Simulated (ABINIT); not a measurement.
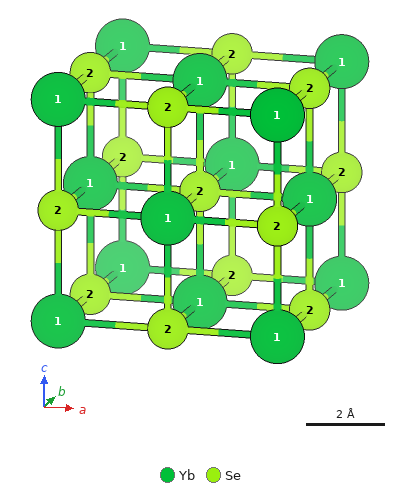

The starting structure (ball-and-stick view of the cell 4 times as large as that of the calculation, set on its symmetry axes, seen slightly off an axis; atoms are numbered from 1 in the order of the input). An atom can appear more than once, as a periodic image. Near neighbours in the periodic cell (some may lie outside the picture): Yb has 6 Se at 2.93 Å; Se has 6 Yb at 2.93 Å.

**Run report: YbSe, geometry relaxation (part 1 of 4)**

The run: geometry relaxation of YbSe (2 atoms in the cell). Method and program: Kohn-Sham DFT of a periodic cell, PBEsol, JTH PAW PBE v2.0, spin-polarised (ABINIT 10.8.3).

The structure derives from an entry of the Crystallography Open Database.

## What the program printed
```
.Version 10.8.3 of ABINIT
 Symmetries : space group Fm -3 m (#225); Bravais cF (face-center cubic)
================================================================================
 Values of the parameters that define the memory need of the present run
     intxc =       0    ionmov =       2      iscf =      17    lmnmax =      32
     lnmax =       8     mgfft =      36  mpssoang =       4    mqgrid =    3001
     natom =       2  nloc_mem =       2    nspden =       2   nspinor =       1
    nsppol =       2      nsym =      48    n1xccc =       1    ntypat =       2
    occopt =       3   xclevel =       2
       mpw =        1853          nfft =       46656          nkpt =          16
 PAW method is used; the additional fine FFT grid is defined by:
   mgfftf=        50    nfftf =    125000
================================================================================
================================================================================

--------------------------------------------------------------------------------
------------- Echo of variables that govern the present computation ------------
--------------------------------------------------------------------------------
 -outvars: echo values of preprocessed input variables --------
            acell      7.8397092742E+00  7.8397092742E+00  7.8397092742E+00 Bohr
              amu      1.73040000E+02  7.89600000E+01
          chkprim           0
      chksymtnons           0
          dilatmx      1.08000000E+00
             ecut      2.00000000E+01 Hartree
           ecutsm      5.00000000E-01 Hartree
           ionmov           2
              ixc     -116133
         kptrlatt        6    0    0      0    6    0      0    0    6
          kptrlen      4.70382556E+01
            natom           2
            nband          23
            ngfft          36      36      36
          ngfftdg          50      50      50
             nkpt          16
           nspden           2
           nsppol           2
            nstep          80
             nsym          48
            ntime          50
           ntypat           2
           occopt           3
          optcell           2
        pawecutdg      4.00000000E+01 Hartree
         pawxcdev           0
           prtden           0
        prtebands           0
           prteig           0
            prtwf           0
            rprim      0.0000000000E+00  7.0710678120E-01  7.0710678120E-01
                       7.0710678120E-01  0.0000000000E+00  7.0710678120E-01
                       7.0710678120E-01  7.0710678120E-01  0.0000000000E+00
          spgroup         225
           spinat      0.0000000000E+00  0.0000000000E+00  1.0000000000E+00
                       0.0000000000E+00  0.0000000000E+00  0.0000000000E+00
           tolmxf      2.00000000E-05
           tolsym      1.00000000E-06
           tolvrs      1.00000000E-10
           tsmear      1.83746611E-03 Hartree
            typat      1  2
           useylm           1
           xangst      0.0000000000E+00  0.0000000000E+00  0.0000000000E+00
                       2.9335000000E+00  2.9335000000E+00  2.9335000000E+00
            xcart      0.0000000000E+00  0.0000000000E+00  0.0000000000E+00
                       5.5435115904E+00  5.5435115904E+00  5.5435115904E+00
             xred      0.0000000000E+00  0.0000000000E+00  0.0000000000E+00
                       5.0000000000E-01  5.0000000000E-01  5.0000000000E-01
            znucl       70.00000   34.00000

================================================================================

 chkinp: Checking input parameters for consistency.

================================================================================
== DATASET  1 ==================================================================

--- !DatasetInfo
iteration_state: {dtset: 1, }
dimensions: {natom: 2, nkpt: 16, mband: 23, nsppol: 2, nspinor: 1, nspden: 2, mpw: 1853, }
cutoff_energies: {ecut:  20.0, pawecutdg:  40.0, }
electrons: {nelect:   3.00000000E+01, charge:   0.00000000E+00, occopt:   3.00000000E+00, tsmear:   1.83746611E-03, }
meta: {optdriver: 0, ionmov: 2, optcell: 2, iscf: 17, paral_kgb: 0, }
...

 Real(R)+Recip(G) space primitive vectors, cartesian coordinates (Bohr,Bohr^-1):
 R(1)=  0.0000000  5.5435116  5.5435116  G(1)= -0.0901955  0.0901955  0.0901955
 R(2)=  5.5435116  0.0000000  5.5435116  G(2)=  0.0901955 -0.0901955  0.0901955
 R(3)=  5.5435116  5.5435116  0.0000000  G(3)=  0.0901955  0.0901955 -0.0901955
 Unit cell volume ucvol=  3.4071000E+02 bohr^3
 Angles (23,13,12)=  6.00000000E+01  6.00000000E+01  6.00000000E+01 degrees

 Coarse grid specifications (used for wave-functions):

 getcut: wavevector=  0.0000  0.0000  0.0000  ngfft=  36  36  36
         ecut(hartree)=     23.328   => boxcut(ratio)=   2.11202

 Fine grid specifications (used for densities):

 getcut: wavevector=  0.0000  0.0000  0.0000  ngfft=  50  50  50
         ecut(hartree)=     46.656   => boxcut(ratio)=   2.07503

--- Pseudopotential description ------------------------------------------------
- pspini: atom type   1  psp file is ./Yb.GGA_PBE-JTH.xml
 Pseudopotential format is: paw10
 basis_size (lnmax)=  8 (lmn_size= 32), orbitals=   0   0   1   1   2   2   3   3
 Spheres core radius: rc_sph= 2.50225171
 Shapefunction is SIN type: shapef(r)=[sin(pi*r/rshp)/(pi*r/rshp)]**2
 Radius for shape functions =  2.30948513
 Compensation charge density is not taken into account in XC energy/potential

- pspini: atom type   2  psp file is ./Se.GGA_PBE-JTH.xml
 Pseudopotential format is: paw10
 basis_size (lnmax)=  4 (lmn_size=  8), orbitals=   0   0   1   1
 Spheres core radius: rc_sph= 2.21132333
 Shapefunction is BESSEL type: shapef(r,l)=aa(1,l)*jl(q(1,l)*r)+aa(2,l)*jl(q(2,l)*r)
 Radius for shape functions =  2.00656599
 Compensation charge density is not taken into account in XC energy/potential

   3.78075876E+03                                ecore*ucvol(ha*bohr**3)
--------------------------------------------------------------------------------

================================================================================

=== [ionmov= 2] Broyden-Fletcher-Goldfarb-Shanno method (forces)
================================================================================

--- Iteration: ( 1/50) Internal Cycle: (1/1)
--------------------------------------------------------------------------------

---SELF-CONSISTENT-FIELD CONVERGENCE--------------------------------------------

--- !BeginCycle
iteration_state: {dtset: 1, itime: 1, icycle: 1, }
solver: {iscf: 17, nstep: 80, nline: 4, wfoptalg: 10, }
tolerances: {tolvrs: 1.00E-10, }
...

     iter   Etot(hartree)      deltaE(h)  residm     nres2   difmagsph maxmagsph
 ETOT  1  -256.11245817871    -2.561E+02 1.122E+01 4.296E+02 8.531E-01 8.531E-01
 ETOT  2  -262.94743365871    -6.835E+00 1.384E-01 8.831E+02 5.589E-01 2.942E-01
 ETOT  3  -258.64449126182     4.303E+00 1.240E-01 1.998E+02 2.814E-01 1.272E-02
 ETOT  4  -258.28599036811     3.585E-01 5.715E-02 1.012E+02 3.662E-03 1.510E-02
 ETOT  5  -258.32611877853    -4.013E-02 2.063E-02 1.045E+02 1.456E-03 1.473E-02
 ETOT  6  -257.90337224930     4.227E-01 1.356E-01 5.000E+01 3.616E-03 1.344E-02
 ETOT  7  -257.60198499730     3.014E-01 2.502E-01 6.313E+00 5.511E-02 6.855E-02
 ETOT  8  -257.87676277557    -2.748E-01 2.530E+00 2.910E+01 6.244E-02 6.107E-03
 ETOT  9  -257.59608160056     2.807E-01 1.832E-01 2.086E+00 1.837E-02 2.447E-02
 ETOT 10  -257.63953622767    -4.345E-02 1.246E-01 5.155E+01 3.520E-02 5.967E-02
 ETOT 11  -257.68849126423    -4.896E-02 9.709E-02 1.192E+02 2.166E-02 3.801E-02
 ETOT 12  -257.70391571873    -1.542E-02 5.897E-03 1.410E+02 2.785E-02 6.586E-02
 ETOT 13  -257.64013124128     6.378E-02 3.038E-02 4.021E+01 2.416E-01 3.074E-01
 ETOT 14  -257.60639441050     3.374E-02 1.775E-01 1.327E+00 2.720E-01 3.546E-02
 ETOT 15  -257.80544012013    -1.990E-01 4.418E-01 2.615E+02 1.680E+00 1.715E+00
 ETOT 16  -257.60324425838     2.022E-01 4.973E-01 3.770E-01 1.631E+00 8.425E-02
 ETOT 17  -257.60643102280    -3.187E-03 2.356E-03 3.877E-01 1.837E-02 6.588E-02
 ETOT 18  -257.60578692639     6.441E-04 5.256E-03 4.169E-01 3.191E-02 9.779E-02
 ETOT 19  -257.60730351403    -1.517E-03 1.176E-02 7.557E-01 5.162E-02 4.617E-02
 ETOT 20  -257.60648967339     8.138E-04 1.093E-03 3.780E-01 1.357E-02 5.974E-02
 ETOT 21  -257.60675328651    -2.636E-04 2.932E-04 5.102E-01 6.234E-03 5.350E-02
 ETOT 22  -257.61109118853    -4.338E-03 5.693E-03 1.481E+00 3.226E-02 2.125E-02
 ETOT 23  -257.62103830531    -9.947E-03 2.251E-02 3.135E+00 1.309E-02 8.154E-03
 ETOT 24  -257.61207701008     8.961E-03 2.663E-01 6.926E+00 1.208E-01 1.290E-01
 ETOT 25  -257.62955973137    -1.748E-02 1.403E-02 2.023E+01 3.114E-01 4.404E-01
 ETOT 26  -257.60529289850     2.427E-02 6.087E-02 3.368E-01 3.270E-01 1.134E-01
 ETOT 27  -257.62101352139    -1.572E-02 3.397E-02 1.123E+01 2.712E-01 3.847E-01
 ETOT 28  -257.60827294321     1.274E-02 1.551E-02 1.983E+00 2.210E-01 1.636E-01
 ETOT 29  -257.60684635700     1.427E-03 1.308E-03 8.351E-01 4.238E-02 1.213E-01
 ETOT 30  -257.60599045119     8.559E-04 8.590E-04 3.204E-01 1.771E-02 1.036E-01
 ETOT 31  -257.60865873408    -2.668E-03 2.546E-02 8.965E-01 8.071E-02 2.284E-02
 ETOT 32  -257.60614917807     2.510E-03 4.442E-03 1.600E-01 1.979E-02 4.263E-02
 ETOT 33  -257.60584326042     3.059E-04 6.886E-04 2.421E-02 7.619E-03 3.501E-02
 ETOT 34  -257.60578803886     5.522E-05 2.818E-04 3.970E-03 5.841E-03 2.917E-02
 ETOT 35  -257.60579142854    -3.390E-06 1.343E-04 4.716E-03 3.026E-03 3.220E-02
 ETOT 36  -257.60579653626    -5.108E-06 2.074E-04 4.887E-03 3.424E-02 2.039E-03
 ETOT 37  -257.60579834096    -1.805E-06 1.934E-04 2.823E-03 6.748E-03 8.787E-03
 ETOT 38  -257.60579214570     6.195E-06 4.178E-05 4.014E-05 7.637E-03 1.150E-03
 ETOT 39  -257.60579246866    -3.230E-07 4.494E-05 8.609E-06 6.016E-04 5.486E-04
 ETOT 40  -257.60579246641     2.252E-09 2.749E-05 2.875E-06 1.861E-05 5.386E-04
 ETOT 41  -257.60579247961    -1.321E-08 3.561E-05 1.397E-06 6.018E-04 6.320E-05
 ETOT 42  -257.60579247958     3.729E-11 1.837E-05 6.684E-08 4.012E-05 1.033E-04
 ETOT 43  -257.60579248086    -1.286E-09 2.360E-05 2.439E-08 3.495E-05 6.837E-05
 ETOT 44  -257.60579248101    -1.473E-10 1.126E-05 5.075E-09 6.679E-05 2.896E-06
 ETOT 45  -257.60579248103    -1.495E-11 1.566E-05 2.772E-10 1.626E-06 3.207E-06
 ETOT 46  -257.60579248103    -5.173E-12 6.596E-06 2.210E-10 1.996E-06 1.210E-06
 ETOT 47  -257.60579248103    -4.547E-13 9.935E-06 1.825E-11 1.154E-06 2.374E-07

 At SCF step   47       nres2   =  1.83E-11 < tolvrs=  1.00E-10 =>converged.

 Cartesian components of stress tensor (hartree/bohr^3)
  sigma(1 1)=  1.15308469E-04  sigma(3 2)=  0.00000000E+00
  sigma(2 2)=  1.15308469E-04  sigma(3 1)=  0.00000000E+00
  sigma(3 3)=  1.15308469E-04  sigma(2 1)=  0.00000000E+00

--- !ResultsGS
iteration_state: {dtset: 1, itime: 1, icycle: 1, }
comment   : Summary of ground state results
lattice_vectors:
- [  0.0000000,   5.5435116,   5.5435116, ]
- [  5.5435116,   0.0000000,   5.5435116, ]
- [  5.5435116,   5.5435116,   0.0000000, ]
lattice_lengths: [   7.83971,    7.83971,    7.83971, ]
lattice_angles: [ 60.000,  60.000,  60.000, ] # degrees, (23, 13, 12)
lattice_volume:   3.4071000E+02
convergence: {deltae: -4.547E-13, res2:  1.825E-11, residm:  9.935E-06, diffor: null, }
etotal    :  -2.57605792E+02
entropy   :   0.00000000E+00
fermie    :   1.05921497E-01
cartesian_stress_tensor: # hartree/bohr^3
- [  1.15308469E-04,   0.00000000E+00,   0.00000000E+00, ]
- [  0.00000000E+00,   1.15308469E-04,   0.00000000E+00, ]
- [  0.00000000E+00,   0.00000000E+00,   1.15308469E-04, ]
pressure_GPa:  -3.3925E+00
xred      :
- [  0.0000E+00,   0.0000E+00,   0.0000E+00, Yb]
- [  5.0000E-01,   5.0000E-01,   5.0000E-01, Se]
cartesian_forces: # hartree/bohr
- [ -0.00000000E+00,  -0.00000000E+00,  -0.00000000E+00, ]
- [ -0.00000000E+00,  -0.00000000E+00,  -0.00000000E+00, ]
force_length_stats: {min:   0.00000000E+00, max:   0.00000000E+00, mean:   0.00000000E+00, }
...

 Integrated electronic and magnetization densities in atomic spheres:
 ------------------------------------------------------------------------------------------------------------
 Radius=ratsph(iatom), smearing ratsm=  0.0000. Diff(up-dn)=approximate z local magnetic moment.
    Atom    Radius    up_density   dn_density  Total(up+dn)  Diff(up-dn)
    1 Yb   2.50225    10.920563    10.920563     21.841127     0.000000
    2 Se   2.21132     1.998432     1.998432      3.996865     0.000000
 ------------------------------------------------------------------------------------------------------------
  Sum:                12.918996    12.918996     25.837992     0.000000
 Total magnetization (from the atomic spheres):                0.000000
 Total magnetization (exact up - dn):                         -0.000000

---OUTPUT-----------------------------------------------------------------------

 Cartesian coordinates (xcart) [bohr]
  0.00000000000000E+00  0.00000000000000E+00  0.00000000000000E+00
  5.54351159042725E+00  5.54351159042725E+00  5.54351159042725E+00
 Reduced coordinates (xred)
  0.00000000000000E+00  0.00000000000000E+00  0.00000000000000E+00
  5.00000000000000E-01  5.00000000000000E-01  5.00000000000000E-01
 Cartesian forces (fcart) [Ha/bohr]; max,rms= 0.00000E+00 0.00000E+00 (free atoms)
 -0.00000000000000E+00 -0.00000000000000E+00 -0.00000000000000E+00
 -0.00000000000000E+00 -0.00000000000000E+00 -0.00000000000000E+00
 Gradient of E wrt nuclear positions in reduced coordinates (gred)
  0.00000000000000E+00  0.00000000000000E+00  0.00000000000000E+00
  0.00000000000000E+00  0.00000000000000E+00  0.00000000000000E+00
 Scale of Primitive Cell (acell) [bohr]
  7.83970927420551E+00  7.83970927420551E+00  7.83970927420551E+00
 Real space primitive translations (rprimd) [bohr]
  0.00000000000000E+00  5.54351159042725E+00  5.54351159042725E+00
  5.54351159042725E+00  0.00000000000000E+00  5.54351159042725E+00
  5.54351159042725E+00  5.54351159042725E+00  0.00000000000000E+00
 Unitary Cell Volume (ucvol) [Bohr^3]=  3.40709995950472E+02
 Angles (23,13,12)= [degrees]
  6.00000000000000E+01  6.00000000000000E+01  6.00000000000000E+01
 Lengths [Bohr]
  7.83970927435466E+00  7.83970927435466E+00  7.83970927435466E+00
 Stress tensor in cartesian coordinates (strten) [Ha/bohr^3]
  1.15308469351587E-04  0.00000000000000E+00  0.00000000000000E+00
  0.00000000000000E+00  1.15308469351580E-04  0.00000000000000E+00
  0.00000000000000E+00  0.00000000000000E+00  1.15308469351580E-04
 Total energy (etotal) [Ha]= -2.57605792481032E+02

--- Iteration: ( 2/50) Internal Cycle: (1/1)
--------------------------------------------------------------------------------

---SELF-CONSISTENT-FIELD CONVERGENCE--------------------------------------------

--- !BeginCycle
iteration_state: {dtset: 1, itime: 2, icycle: 1, }
solver: {iscf: 17, nstep: 80, nline: 4, wfoptalg: 10, }
tolerances: {tolvrs: 1.00E-10, }
...
```

The PBEsol cell relaxation behind this (2 atoms in its input) took 13 min (wall time) on one thread of Arm Neoverse V1. Launch command: `abinit run.abi > log 2>&1`. The host was shared, so the time is rough.
